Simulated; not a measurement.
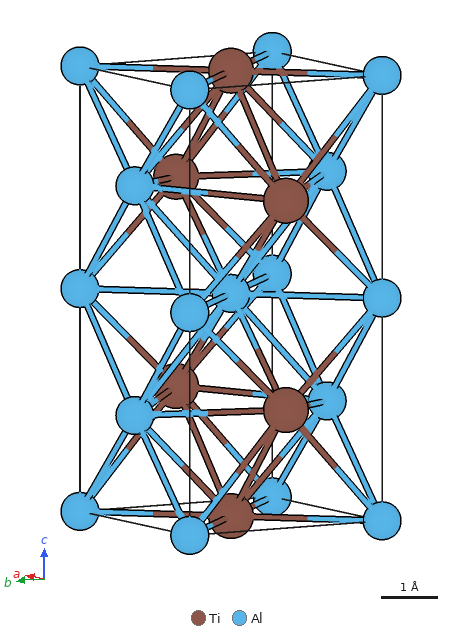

This ball-and-stick model is shown from a general direction. The edges of the conventional unit cell are marked.

- Its composition is Ti₃Al₅.
- Space group Pmmm (No. 47), lattice primitive orthorhombic.
- Content of the cell: 3 Ti, 5 Al (Z = 1).
- The coordination, counted out to bonding distance, is Ti 12 and Al 12.

The model was built from a structure listed in the Materials Project. Earlier steps of the study may have refined or changed the cell and positions. It was run through an electronic-structure code as a DFT input.

A run of the r2SCAN single point behind this (8 atoms in its input) took 8.1 s (wall time) on 2 threads of virtual AMD Turin (Zen 5), with a peak memory of 0.69 GiB. The host was shared, so the time is rough. The program was a development build.
